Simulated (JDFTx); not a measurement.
As: geometry relaxation (part 1 of 3)

As (R-3m, 2 atoms in the cell), computed with Kohn-Sham DFT of a periodic cell, PBE, SG15-PBE-1.2, no spin polarisation (JDFTx 1.7.0 (patched build)).

The structure derives from an entry of the Crystallography Open Database.

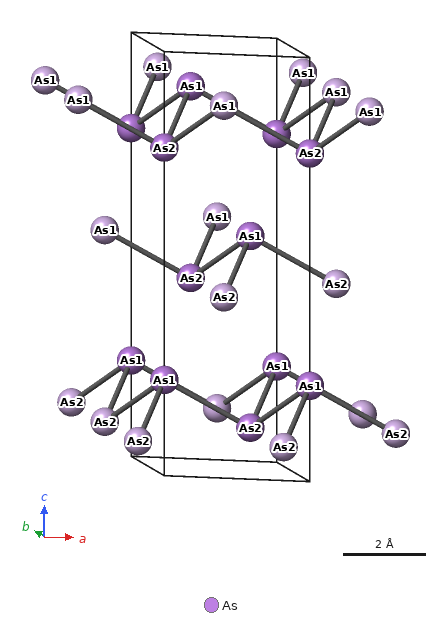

**Figure 1.** The structure as given in the input (ball-and-stick view of the cell 3 times as large as that of the calculation, set on its symmetry axes, seen slightly off an axis; neighbours outside the cell are drawn fainter; atoms are numbered from 1 in the order of the input). An atom can appear more than once, as a periodic image. Near neighbours in the periodic cell (some may lie outside the picture): As has 3 As at 2.51 Å.

Summary:

```csv
quantity,value
outcome,converged
space group (tolerance 0.01 Å),R-3m (166)
electrons treated,10
free energy,−345.2361 eV
gap on the k-point mesh,1.61 eV
pressure,0.00 GPa
final volume,44.82 Å³
largest force (length of the vector) at the end,0.001 eV/Å
final cell,"a = 4.073 Å, b = 4.073 Å, c = 4.073 Å, α = 57.31°, β = 57.31°, γ = 57.31°"
hardware,"1 thread of AMD EPYC (Zen 5), 32 GiB of memory available, shared host"
```

Remarks:

Points of doubt noted for this run: coarse mesh. So coarse a mesh can miss the band edges, so the true gap of this method can be much smaller, or zero. The k-point mesh is coarse for a cell of this size, so the results may not be converged.

Input:
```
lattice \
    3.5541910346    -3.5541910346     0.0000000000 \
    2.0520131505     2.0520131505    -4.1040263011 \
    6.6406147546     6.6406147546     6.6406147546
coords-type Lattice
ion As     0.2260000000     0.2260000000     0.2260000000 1
ion As     0.7740000000     0.7740000000     0.7740000000 1

ion-species pseudo/As.upf
elec-cutoff 40 320
elec-ex-corr gga-PBE
kpoint-folding 3 3 3
elec-smearing Fermi 0.0018374661
elec-n-bands 10
electronic-SCF nIterations 100 energyDiffThreshold 1e-09
electronic-minimize nIterations 30 energyDiffThreshold 1e-7
forces-output-coords Cartesian
lattice-minimize nIterations 40 energyDiffThreshold 1e-6

dump-name run.$VAR
dump End Ecomponents EigStats BandEigs Kpoints Forces Stress ElecDensity KEdensity
```

Command:
```bash
jdftx -c 1 -i As.in -o As.out
```

What the program printed:
```
*************** JDFTx 1.7.0 (patched build) ***************

Input parsed successfully to the following command list (including defaults):
[... the input with its defaults ...]

---------- Setting up symmetries ----------

Non-trivial transmission matrix:
[   1   0   0  ]
[  -1   1   0  ]
[   0  -1   1  ]
with reduced lattice vectors:
[      7.108382     -3.554191      0.000000  ]
[      0.000000      6.156039     -4.104026  ]
[      0.000000      0.000000      6.640615  ]

Found 12 point-group symmetries of the bravais lattice
Found 12 space-group symmetries with basis
Applied RMS atom displacement 0 bohrs to make symmetries exact.

---------- Initializing the Grid ----------
R =
[      3.55419     -3.55419            0  ]
[      2.05201      2.05201     -4.10403  ]
[      6.64061      6.64061      6.64061  ]
unit cell volume = 290.59
G =
[   0.883912   0.510327   0.315392  ]
[  -0.883912   0.510327   0.315392  ]
[ 6.89868e-18   -1.02065   0.315392  ]
Minimum fftbox size, Smin = [  64  64  64  ]
Chosen fftbox size, S = [  64  64  64  ]

---------- Initializing tighter grid for wavefunction operations ----------
R =
[      3.55419     -3.55419            0  ]
[      2.05201      2.05201     -4.10403  ]
[      6.64061      6.64061      6.64061  ]
unit cell volume = 290.59
G =
[   0.883912   0.510327   0.315392  ]
[  -0.883912   0.510327   0.315392  ]
[ 6.89868e-18   -1.02065   0.315392  ]
Minimum fftbox size, Smin = [  48  48  48  ]
Chosen fftbox size, S = [  48  48  48  ]

---------- Exchange Correlation functional ----------
Initalized PBE GGA exchange.
Initalized PBE GGA correlation.

---------- Setting up pseudopotentials ----------
Width of ionic core gaussian charges (only for fluid interactions / plotting) set to 0

Reading pseudopotential file 'pseudo/As.upf':
  'As' pseudopotential, 'PBE' functional
  Generated using ONCVPSP code by D. R. Hamann
  5 valence electrons, 0 orbitals, 6 projectors, 602 radial grid points, with lMax = 2
  Core radius for overlap checks: 2.53 bohrs.

Initialized 1 species with 2 total atoms.

Folded 1 k-points by 3x3x3 to 27 k-points.

---------- Setting up k-points, bands, fillings ----------
Reduced to 6 k-points under symmetry.
Computing the number of bands and number of electrons
Calculating initial fillings.
nElectrons:  10.000000   nBands: 10   nStates: 6

----- Setting up reduced wavefunction bases (one per k-point) -----
average nbasis = 3513.889 , ideal nbasis = 3511.272

---------- Setting up ewald sum ----------
Optimum gaussian width for ewald sums = 2.408321 bohr.
Real space sum over 1331 unit cells with max indices [  5  5  5  ]
Reciprocal space sum over 2197 terms with max indices [  6  6  6  ]

---------- Allocating electronic variables ----------
Initializing wave functions:  (No orbitals for LCAO)  bandwidth-limited random numbers

--------- Lattice Minimization ---------

Setting the auxilliary hamiltonian equal to the subspace hamiltonian.

-------- Electronic minimization -----------
Will mix electronic density at each iteration.
	FillingsUpdate:  mu: +0.432419745  nElectrons: 10.000000
	FillingsUpdate:  mu: +0.167659504  nElectrons: 10.000000
SCF: Cycle:  0   F: -12.397004402229959   dF: -3.033e+00   |Residual|: 5.715e-01   |deigs|: 2.369e-01
	FillingsUpdate:  mu: +0.205940718  nElectrons: 10.000000
SCF: Cycle:  1   F: -12.580748475340801   dF: -1.837e-01   |Residual|: 3.322e-01   |deigs|: 5.126e-02
	FillingsUpdate:  mu: +0.281024955  nElectrons: 10.000000
SCF: Cycle:  2   F: -12.681374041849429   dF: -1.006e-01   |Residual|: 6.808e-02   |deigs|: 7.469e-02
	FillingsUpdate:  mu: +0.263399803  nElectrons: 10.000000
SCF: Cycle:  3   F: -12.682716552455295   dF: -1.343e-03   |Residual|: 4.165e-02   |deigs|: 1.390e-02
	FillingsUpdate:  mu: +0.273893025  nElectrons: 10.000000
SCF: Cycle:  4   F: -12.684551866946649   dF: -1.835e-03   |Residual|: 5.675e-03   |deigs|: 8.635e-03
	FillingsUpdate:  mu: +0.275491666  nElectrons: 10.000000
SCF: Cycle:  5   F: -12.684587338503963   dF: -3.547e-05   |Residual|: 1.477e-03   |deigs|: 1.209e-03
	FillingsUpdate:  mu: +0.274972044  nElectrons: 10.000000
SCF: Cycle:  6   F: -12.684588963047936   dF: -1.625e-06   |Residual|: 6.623e-04   |deigs|: 4.295e-04
	FillingsUpdate:  mu: +0.275146737  nElectrons: 10.000000
SCF: Cycle:  7   F: -12.684589349193274   dF: -3.861e-07   |Residual|: 7.097e-05   |deigs|: 1.351e-04
	FillingsUpdate:  mu: +0.275145453  nElectrons: 10.000000
SCF: Cycle:  8   F: -12.684589354716822   dF: -5.524e-09   |Residual|: 5.811e-05   |deigs|: 1.154e-05
	FillingsUpdate:  mu: +0.275131812  nElectrons: 10.000000
SCF: Cycle:  9   F: -12.684589361539553   dF: -6.823e-09   |Residual|: 9.957e-06   |deigs|: 1.867e-05
	FillingsUpdate:  mu: +0.275129527  nElectrons: 10.000000
SCF: Cycle: 10   F: -12.684589361777867   dF: -2.383e-10   |Residual|: 4.855e-06   |deigs|: 7.154e-06
	FillingsUpdate:  mu: +0.275129992  nElectrons: 10.000000
SCF: Cycle: 11   F: -12.684589361848966   dF: -7.110e-11   |Residual|: 1.945e-06   |deigs|: 8.851e-06
SCF: Converged (|Delta E|<1.000000e-09 for 2 iters).

Setting wave functions to eigenvectors of Hamiltonian
# Lattice vectors:
R =
[      3.55419     -3.55419            0  ]
[      2.05201      2.05201     -4.10403  ]
[      6.64061      6.64061      6.64061  ]
unit cell volume = 290.59

# Strain tensor in Cartesian coordinates:
[            0            0            0  ]
[            0            0            0  ]
[            0            0            0  ]

# Stress tensor in Cartesian coordinates [Eh/a0^3]:
[ -0.000238235            0            0  ]
[            0 -0.000238235            0  ]
[            0            0  8.28098e-06  ]

# Ionic positions in lattice coordinates:
ion As   0.226000000000000   0.226000000000000   0.226000000000000 1
ion As   0.774000000000000   0.774000000000000   0.774000000000000 1

# Forces in Cartesian coordinates:
force As  -0.000000000000000   0.000000000000000   0.002649943893631 1
force As  -0.000000000000000  -0.000000000000000  -0.002649943893631 1

# Energy components:
   Eewald =      -13.2967517667637427
       EH =        0.7316302685195234
     Eloc =       -4.3102758230135851
      Enl =        3.2405596038902118
      Exc =       -3.1409027831253344
       KE =        4.0911511641353124
-------------------------------------
     Etot =      -12.6845893363576145
       TS =        0.0000000254913504
-------------------------------------
        F =      -12.6845893618489658

LatticeMinimize: Iter:   0  F: -12.684589361848966  |grad|_K:  1.525e-02

-------- Electronic minimization -----------
Will mix electronic density at each iteration.
	FillingsUpdate:  mu: +0.275129992  nElectrons: 10.000000
	FillingsUpdate:  mu: +0.273426553  nElectrons: 10.000000
SCF: Cycle:  0   F: -12.684805764787527   dF: -3.094e-05   |Residual|: 2.479e-03   |deigs|: 2.759e-05
	FillingsUpdate:  mu: +0.273395593  nElectrons: 10.000000
SCF: Cycle:  1   F: -12.684811112482370   dF: -5.348e-06   |Residual|: 1.246e-03   |deigs|: 1.050e-04
	FillingsUpdate:  mu: +0.273391631  nElectrons: 10.000000
SCF: Cycle:  2   F: -12.684812687149126   dF: -1.575e-06   |Residual|: 2.763e-04   |deigs|: 9.748e-05
	FillingsUpdate:  mu: +0.273416617  nElectrons: 10.000000
SCF: Cycle:  3   F: -12.684812708495905   dF: -2.135e-08   |Residual|: 8.150e-05   |deigs|: 1.556e-05
	FillingsUpdate:  mu: +0.273418028  nElectrons: 10.000000
SCF: Cycle:  4   F: -12.684812720571482   dF: -1.208e-08   |Residual|: 4.311e-05   |deigs|: 9.348e-06
	FillingsUpdate:  mu: +0.273416883  nElectrons: 10.000000
SCF: Cycle:  5   F: -12.684812722213861   dF: -1.642e-09   |Residual|: 9.867e-06   |deigs|: 2.770e-06
	FillingsUpdate:  mu: +0.273417455  nElectrons: 10.000000
SCF: Cycle:  6   F: -12.684812722363016   dF: -1.492e-10   |Residual|: 3.581e-06   |deigs|: 9.661e-07
	FillingsUpdate:  mu: +0.273417319  nElectrons: 10.000000
SCF: Cycle:  7   F: -12.684812722387385   dF: -2.437e-11   |Residual|: 1.416e-06   |deigs|: 4.858e-07
SCF: Converged (|Delta E|<1.000000e-09 for 2 iters).

Setting wave functions to eigenvectors of Hamiltonian
LatticeMinimize: 	Wolfe criterion not satisfied: alpha: 1  (E-E0)/|gdotd0|: -0.960038  gdotd/gdotd0: 0.921729 (taking cubic step)

-------- Electronic minimization -----------
Will mix electronic density at each iteration.
	FillingsUpdate:  mu: +0.273417319  nElectrons: 10.000000
	FillingsUpdate:  mu: +0.270024418  nElectrons: 10.000000
SCF: Cycle:  0   F: -12.685177431329821   dF: -1.234e-04   |Residual|: 4.948e-03   |deigs|: 1.930e-05
	FillingsUpdate:  mu: +0.269967828  nElectrons: 10.000000
SCF: Cycle:  1   F: -12.685198721015880   dF: -2.129e-05   |Residual|: 2.492e-03   |deigs|: 2.088e-04
	FillingsUpdate:  mu: +0.269964626  nElectrons: 10.000000
SCF: Cycle:  2   F: -12.685205008148346   dF: -6.287e-06   |Residual|: 5.514e-04   |deigs|: 1.955e-04
	FillingsUpdate:  mu: +0.270013647  nElectrons: 10.000000
SCF: Cycle:  3   F: -12.685205093608953   dF: -8.546e-08   |Residual|: 1.642e-04   |deigs|: 3.045e-05
	FillingsUpdate:  mu: +0.270017642  nElectrons: 10.000000
SCF: Cycle:  4   F: -12.685205141552391   dF: -4.794e-08   |Residual|: 7.766e-05   |deigs|: 1.797e-05
	FillingsUpdate:  mu: +0.270015279  nElectrons: 10.000000
SCF: Cycle:  5   F: -12.685205146873480   dF: -5.321e-09   |Residual|: 1.899e-05   |deigs|: 4.588e-06
	FillingsUpdate:  mu: +0.270016399  nElectrons: 10.000000
SCF: Cycle:  6   F: -12.685205147416818   dF: -5.433e-10   |Residual|: 6.831e-06   |deigs|: 1.509e-06
	FillingsUpdate:  mu: +0.270016204  nElectrons: 10.000000
SCF: Cycle:  7   F: -12.685205147510899   dF: -9.408e-11   |Residual|: 3.112e-06   |deigs|: 1.546e-07
SCF: Converged (|Delta E|<1.000000e-09 for 2 iters).

Setting wave functions to eigenvectors of Hamiltonian
# Lattice vectors:
R =
[      3.57103     -3.57103            0  ]
[      2.06174      2.06174     -4.12347  ]
[      6.63952      6.63952      6.63952  ]
unit cell volume = 293.302

# Strain tensor in Cartesian coordinates:
[   0.00473889            0            0  ]
[            0   0.00473889            0  ]
[            0            0 -0.000164543  ]

# Stress tensor in Cartesian coordinates [Eh/a0^3]:
[ -0.000191267            0            0  ]
[            0 -0.000191267            0  ]
[            0            0  2.97295e-05  ]

# Ionic positions in lattice coordinates:
ion As   0.226399065582954   0.226399065582954   0.226399065582944 1
ion As   0.773600934417046   0.773600934417046   0.773600934417056 1

# Forces in Cartesian coordinates:
force As  -0.000000000000000   0.000000000000000   0.000229599560620 1
force As  -0.000000000000000   0.000000000000000  -0.000229599560620 1

# Energy components:
   Eewald =      -13.2645325261543974
       EH =        0.7327618575687886
     Eloc =       -4.3317011649962138
      Enl =        3.2365526774262006
      Exc =       -3.1343580824675241
       KE =        4.0760721084392797
-------------------------------------
     Etot =      -12.6852051301838671
       TS =        0.0000000173270317
-------------------------------------
        F =      -12.6852051475108993

LatticeMinimize: Iter:   1  F: -12.685205147510899  |grad|_K:  1.205e-02  alpha:  3.000e+00  linmin: -5.134e-01

-------- Electronic minimization -----------
Will mix electronic density at each iteration.
	FillingsUpdate:  mu: +0.270016204  nElectrons: 10.000000
	FillingsUpdate:  mu: +0.257713905  nElectrons: 10.000000
SCF: Cycle:  0   F: -12.686088878919358   dF: -8.519e-04   |Residual|: 1.057e-02   |deigs|: 1.180e-04
	FillingsUpdate:  mu: +0.258281326  nElectrons: 10.000000
SCF: Cycle:  1   F: -12.686115403697244   dF: -2.652e-05   |Residual|: 5.777e-03   |deigs|: 6.217e-04
	FillingsUpdate:  mu: +0.259015576  nElectrons: 10.000000
SCF: Cycle:  2   F: -12.686127640363187   dF: -1.224e-05   |Residual|: 6.491e-04   |deigs|: 7.598e-04
	FillingsUpdate:  mu: +0.259025678  nElectrons: 10.000000
SCF: Cycle:  3   F: -12.686128012870611   dF: -3.725e-07   |Residual|: 3.288e-04   |deigs|: 4.914e-05
	FillingsUpdate:  mu: +0.259063404  nElectrons: 10.000000
SCF: Cycle:  4   F: -12.686128117518161   dF: -1.046e-07   |Residual|: 8.409e-05   |deigs|: 3.923e-05
	FillingsUpdate:  mu: +0.259058416  nElectrons: 10.000000
SCF: Cycle:  5   F: -12.686128124692235   dF: -7.174e-09   |Residual|: 8.693e-05   |deigs|: 7.165e-06
	FillingsUpdate:  mu: +0.259067264  nElectrons: 10.000000
SCF: Cycle:  6   F: -12.686128131210658   dF: -6.518e-09   |Residual|: 2.019e-05   |deigs|: 9.142e-06
	FillingsUpdate:  mu: +0.259069526  nElectrons: 10.000000
SCF: Cycle:  7   F: -12.686128131767514   dF: -5.569e-10   |Residual|: 8.485e-06   |deigs|: 2.095e-06
	FillingsUpdate:  mu: +0.259070665  nElectrons: 10.000000
SCF: Cycle:  8   F: -12.686128131898959   dF: -1.314e-10   |Residual|: 2.000e-06   |deigs|: 1.065e-06
SCF: Converged (|Delta E|<1.000000e-09 for 2 iters).

Setting wave functions to eigenvectors of Hamiltonian
# Lattice vectors:
R =
[      3.60735     -3.60735            0  ]
[      2.08271      2.08271     -4.16541  ]
[      6.62829      6.62829      6.62829  ]
unit cell volume = 298.793

# Strain tensor in Cartesian coordinates:
[    0.0149578            0            0  ]
[            0    0.0149578            0  ]
[            0            0  -0.00185528  ]

# Stress tensor in Cartesian coordinates [Eh/a0^3]:
[ -0.000111217            0            0  ]
[            0 -0.000111217            0  ]
[            0            0  5.49537e-05  ]

# Ionic positions in lattice coordinates:
ion As   0.226422036528023   0.226422036528023   0.226422036528012 1
ion As   0.773577963471977   0.773577963471977   0.773577963471988 1

# Forces in Cartesian coordinates:
force As  -0.000000000000000  -0.000000000000000  -0.001786747735788 1
force As   0.000000000000000  -0.000000000000000   0.001786747735788 1

# Energy components:
   Eewald =      -13.1885308011310762
       EH =        0.7431296470272679
     Eloc =       -4.3982169927310295
      Enl =        3.2299667728025803
      Exc =       -3.1231125492004623
       KE =        4.0506357978016707
-------------------------------------
     Etot =      -12.6861281254310505
       TS =        0.0000000064679095
-------------------------------------
        F =      -12.6861281318989594

LatticeMinimize: Iter:   2  F: -12.686128131898959  |grad|_K:  7.929e-03  alpha:  1.000e+00  linmin: -9.716e-01
```
